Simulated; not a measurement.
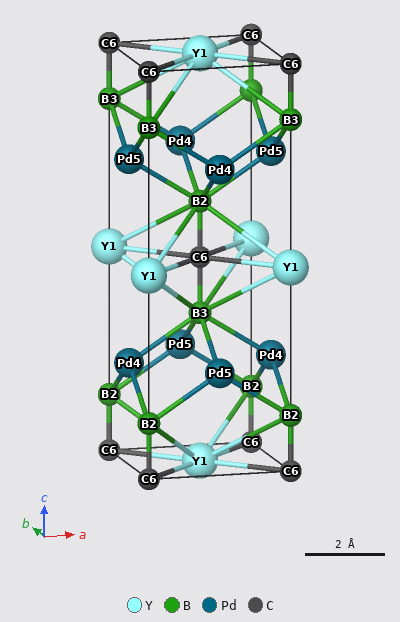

**Figure 1.** The structure as given in the input (ball-and-stick view of the cell 2 times as large as that of the calculation, set on its symmetry axes, seen slightly off an axis; atoms are numbered from 1 in the order of the input).

## What a change does: single-point calculation on YPd₂B₂C

System: YPd₂B₂C (I4/mmm, 6 atoms in the cell).
Method of the first run: DFT, PBE, plane waves, PAW, Ueff = 5 eV on Y d, no spin polarisation.

The structure derives from a Materials Project entry. Text and figures count atoms from 1; the logs count them from 0 in places.

### Input file, the first run
```yaml
crystal:
  lattice:
    - [-1.8880657354, 1.8880657354, 5.335390303]
    - [1.8880657354, -1.8880657354, 5.335390303]
    - [1.8880657354, 1.8880657354, -5.335390303]
  atoms:
    - { symbol: "Y", position: [0.5, 0.5, 0.0] }
    - { symbol: B, position: [0.1368199247, 0.1368199247, 0.0] }
    - { symbol: B, position: [0.8631800753, 0.8631800753, 0.0] }
    - { symbol: Pd, position: [0.75, 0.25, 0.5] }
    - { symbol: Pd, position: [0.25, 0.75, 0.5] }
    - { symbol: C, position: [0.0, 0.0, 0.0] }
basis:
  ecutwfc: 420
kpoints:
  mp_grid: { grid: [18, 18, 18] }
hamiltonian:
  xc: pbe
  hubbard: { sites: [{ species: "Y", l: d, u_eff: 5.0 }], double_counting: fll }
scf:
  occupations: { method: gaussian, width: 0.15 }
  initial_density: { chi_scale: 0.1 }
output:
  forces: true
  eigenvalues: true
  stress: true
```

Launched with:
```bash
dft run input.yaml --threads 1 --pin off --max-ram 2560MiB --backend cpu --events-out ev --progress --plain --runs-dir out
```

Hardware: 1 thread of Arm Neoverse V1, 24 GiB of memory available, shared host.

### Output, shortened to warnings, some set-up lines, iterations and results (the first run)
```
Basis set: ecut = 420 eV, 1453 PW (Γ), FFT grids on a1+a3, a2+a3, a3, exchange–correlation on 54×54×80 points (8 copies of the dense FFT grid, shifted against one another)
Symmetry: 16 space group operations
k-points: 480 of 5832
Initial density: superposition of atomic densities (chi_scale 0.1, normalization cell, long waves kept (reshape's long-wave potential 0.00 eV rms))
[...]
SCF iter   1: F=—  HF=-18378.105354 eV  |F-HF|=—  |Δ(HF+E_count)|=         —  Δρ=3.46e-1  dr2=1.85e2  ethr=3.10e-3  ⟨swp⟩=5.5  Hψ=59546  notcnv=0
SCF iter   2: F=—  HF=-18358.395064 eV  |F-HF|=—  |Δ(HF+E_count)|=    1.97e1  Δρ=1.30e-1  dr2=9.90e0  ethr=3.10e-3  ⟨swp⟩=4.1  Hψ=48651  notcnv=0  defer=376
SCF iter   3: F=—  HF=-18356.769664 eV  |F-HF|=—  |Δ(HF+E_count)|=    1.63e0  Δρ=4.07e-2  dr2=1.19e0  ethr=3.10e-3  ⟨swp⟩=2.4  Hψ=36871  notcnv=0  defer=579
SCF iter   4: F=—  HF=-18356.592643 eV  |F-HF|=—  |Δ(HF+E_count)|=   1.77e-1  Δρ=9.81e-3  dr2=1.56e-1  ethr=2.09e-3  ⟨swp⟩=2.4  Hψ=30888  notcnv=0  defer=551
SCF iter   5: F=—  HF=-18356.566856 eV  |F-HF|=—  |Δ(HF+E_count)|=   2.58e-2  Δρ=3.30e-3  dr2=2.59e-2  ethr=2.74e-4  ⟨swp⟩=2.2  Hψ=22016  notcnv=0  defer=551
SCF iter   6: F=—  HF=-18356.563438 eV  |F-HF|=—  |Δ(HF+E_count)|=   3.42e-3  Δρ=1.42e-3  dr2=5.35e-3  ethr=4.54e-5  ⟨swp⟩=1.7  Hψ=18529  notcnv=0  defer=544
SCF iter   7: F=—  HF=-18356.562468 eV  |F-HF|=—  |Δ(HF+E_count)|=   9.70e-4  Δρ=5.47e-4  dr2=8.04e-4  ethr=9.38e-6  ⟨swp⟩=2.1  Hψ=19426  notcnv=0  defer=544
SCF iter   8: F=—  HF=-18356.562343 eV  |F-HF|=—  |Δ(HF+E_count)|=   1.25e-4  Δρ=1.76e-4  dr2=4.42e-5  ethr=1.41e-6  ⟨swp⟩=2.1  Hψ=22865  notcnv=0  defer=543
SCF iter   9: F=—  HF=-18356.562343 eV  |F-HF|=—  |Δ(HF+E_count)|=   3.09e-8  Δρ=3.84e-5  dr2=2.41e-6  ethr=7.76e-8  ⟨swp⟩=2.0  Hψ=25291  notcnv=0  defer=542
SCF iter  10: F=-18356.562343 eV  HF=-18356.562343 eV  |F-HF|=2.26e-9  |Δ(HF+E_count)|=   2.63e-8  Δρ=6.53e-6  dr2=3.27e-8  ethr=1.75e-10  ⟨swp⟩=9.5  Hψ=89471  notcnv=0
SCF 1 converged in 10 iterations: F = -18356.562343 eV  dr2 = 3.27e-8
SCF converged after 10 iterations
Free energy (F): -18356.562343 eV
Harris-Foulkes:  -18356.562343 eV  (|F-HF|=2.26e-9)
Internal energy: -18356.530660 eV  (E = F + TS)
E sigma→0 (E₀):  -18356.546502 eV
Entropy (-TS):   -0.031683 eV (-5.280 meV/atom)
Fermi energy:    15.872551 eV
--- Per-component energies (eV) ---
  E_band       = -457.580134
  E_kinetic    = 1519.787933
  E_local      = -5875.154804  (includes V_loc(G=0)·N_el)
  E_nonlocal   = 530.624685
  E_hartree    = 2424.736713
  E_xc         = -626.572424
  E_vxc        = -762.960618  (∫ρ·V_xc dr)
  E_hubbard    = 3.250382  (on-site DFT+U / exact-exchange correction)
  E_vhub       = 2.605784  (the Hubbard potential's part of the band-sum identity)
  E_paw        = -10580.529055  (= ΣΔE_a)
  E_vpaw       = -721.959775  (= ΣTr[D̂ρ^β])
  E_aug_tail   = 0.000436  (compensation charges beyond the density's cutoff)
  E_ewald      = -5752.674525
  E_smearing   = -0.031683  (= −TS)
  E_closure    = 0.000000  (closes the sum)
  Σ components = -18356.562343   (vs F -18356.562343, Δ=0.00e0)
--- Forces (eV/Å), atoms counted from 1 ---
  atom   1  Y     -0.00000000     0.00000000    -0.00000000
  atom   2  B      0.00000000     0.00000000     0.21895669
  atom   3  B      0.00000000     0.00000000    -0.21895669
  atom   4  Pd     0.00000000     0.00000000     0.00000000
  atom   5  Pd    -0.00000000    -0.00000000    -0.00000000
  atom   6  C      0.00000000    -0.00000000    -0.00000000
  max |Σ_I F_I| component: 6.94e-18 eV/Å
--- Stress (GPa, compression-positive) ---
        5.259979      -0.000000       0.000000
       -0.000000       5.259979      -0.000000
        0.000000      -0.000000       8.780942
  P = ⅓ Tr σ = 6.4336 GPa (64.336 kbar)
Occupation matrices written to [file]
```

For the second run the input was changed thus:
```diff
-  hubbard: { sites: [{ species: "Y", l: d, u_eff: 5.0 }], double_counting: fll }
-  initial_density: { chi_scale: 0.1 }
```

Predict how the results change.

The total energies belong to different models, so their difference says nothing on which is more stable or more accurate. The pressure goes from 6.43 to 2.17 GPa. The largest force goes from 0.219 to 0.345 eV/Å. The SCF takes 7 iterations against 10. On the same kind of shared host the second run took about 0.53 times as long. The two runs start from different initial densities, which also moves the count.

### Output, shortened to warnings, some set-up lines, iterations and results (the second run)
```
Basis set: ecut = 420 eV, 1453 PW (Γ), FFT grids on a1+a3, a2+a3, a3, exchange–correlation on 54×54×80 points (8 copies of the dense FFT grid, shifted against one another)
Symmetry: 16 space group operations
k-points: 480 of 5832
Initial density: superposition of atomic densities (neutral atoms: chi_scale 0, normalization atom), corrected by the library's trained network
[...]
SCF iter   1: F=—  HF=-18360.132663 eV  |F-HF|=—  |Δ(HF+E_count)|=         —  Δρ=3.11e-3  dr2=6.61e-3  ethr=1.77e-3  ⟨swp⟩=5.4  Hψ=62931  notcnv=0
SCF iter   2: F=—  HF=-18360.133071 eV  |F-HF|=—  |Δ(HF+E_count)|=   4.09e-4  Δρ=1.76e-3  dr2=3.14e-3  ethr=1.16e-5  ⟨swp⟩=2.0  Hψ=24592  notcnv=0
SCF iter   3: F=—  HF=-18360.132967 eV  |F-HF|=—  |Δ(HF+E_count)|=   1.05e-4  Δρ=2.87e-4  dr2=2.16e-4  ethr=5.51e-6  ⟨swp⟩=2.0  Hψ=22707  notcnv=0
SCF iter   4: F=—  HF=-18360.132925 eV  |F-HF|=—  |Δ(HF+E_count)|=   4.20e-5  Δρ=1.22e-4  dr2=2.97e-5  ethr=3.80e-7  ⟨swp⟩=2.0  Hψ=23150  notcnv=0
SCF iter   5: F=—  HF=-18360.132920 eV  |F-HF|=—  |Δ(HF+E_count)|=   4.97e-6  Δρ=3.20e-5  dr2=1.41e-6  ethr=5.21e-8  ⟨swp⟩=2.1  Hψ=19138  notcnv=0
SCF iter   6: F=—  HF=-18360.132920 eV  |F-HF|=—  |Δ(HF+E_count)|=   2.95e-7  Δρ=1.19e-5  dr2=1.94e-7  ethr=2.48e-9  ⟨swp⟩=2.0  Hψ=23564  notcnv=0
SCF iter   7: F=-18360.132920 eV  HF=-18360.132920 eV  |F-HF|=2.79e-9  |Δ(HF+E_count)|=   2.65e-8  Δρ=3.01e-6  dr2=8.42e-9  ethr=1.75e-10  ⟨swp⟩=7.8  Hψ=63524  notcnv=0
SCF 1 converged in 7 iterations: F = -18360.132920 eV  dr2 = 8.42e-9
SCF converged after 7 iterations
Free energy (F): -18360.132920 eV
Harris-Foulkes:  -18360.132920 eV  (|F-HF|=2.79e-9)
Internal energy: -18360.100445 eV  (E = F + TS)
E sigma→0 (E₀):  -18360.116682 eV
Entropy (-TS):   -0.032475 eV (-5.412 meV/atom)
Fermi energy:    15.306840 eV
--- Per-component energies (eV) ---
  E_band       = -468.734499
  E_kinetic    = 1518.696297
  E_local      = -5866.623180  (includes V_loc(G=0)·N_el)
  E_nonlocal   = 530.578504
  E_hartree    = 2416.240817
  E_xc         = -625.957492
  E_vxc        = -762.230510  (∫ρ·V_xc dr)
  E_paw        = -10580.361301  (= ΣΔE_a)
  E_vpaw       = -721.633668  (= ΣTr[D̂ρ^β])
  E_aug_tail   = 0.000436  (compensation charges beyond the density's cutoff)
  E_ewald      = -5752.674525
  E_smearing   = -0.032475  (= −TS)
  E_closure    = 0.000000  (closes the sum)
  Σ components = -18360.132920   (vs F -18360.132920, Δ=0.00e0)
--- Forces (eV/Å), atoms counted from 1 ---
  atom   1  Y     -0.00000000     0.00000000     0.00000000
  atom   2  B     -0.00000000    -0.00000000     0.34532900
  atom   3  B      0.00000000    -0.00000000    -0.34532900
  atom   4  Pd     0.00000000     0.00000000     0.00000000
  atom   5  Pd     0.00000000     0.00000000    -0.00000000
  atom   6  C      0.00000000    -0.00000000     0.00000000
  max |Σ_I F_I| component: 1.11e-16 eV/Å
--- Stress (GPa, compression-positive) ---
        1.169952      -0.000000       0.000000
       -0.000000       1.169952      -0.000000
        0.000000      -0.000000       4.168597
  P = ⅓ Tr σ = 2.1695 GPa (21.695 kbar)
```

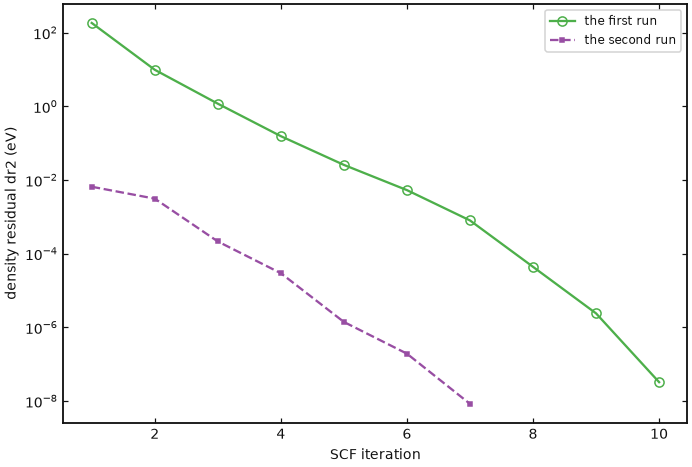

**Figure 2.** Convergence of the two runs: density residual dr2 against the SCF iteration. The first run takes 10 iterations in all, and the second run takes 7.

### The two runs side by side

| quantity | the first run | the second run |
| --- | --- | --- |
| outcome | converged | converged |
| free energy per atom (eV) | −3059.4271 | −3060.0222 |
| energy per atom, smearing taken to zero (eV) | −3059.4244 | −3060.0194 |
| gap on the mesh (eV) | 0.00 | 0.00 |
| pressure (GPa) | 6.43 | 2.17 |
| largest force (eV/Å) | 0.219 | 0.345 |
| SCF iterations | 10 | 7 |
| irreducible k-points | 480 | 480 |
| plane waves at Γ | 1453 | 1453 |
| wall time (shared host) | 100 s | 53 s |

For the first run: The cell is under a pressure of 6.4 GPa at this level, so it is not at its equilibrium volume.
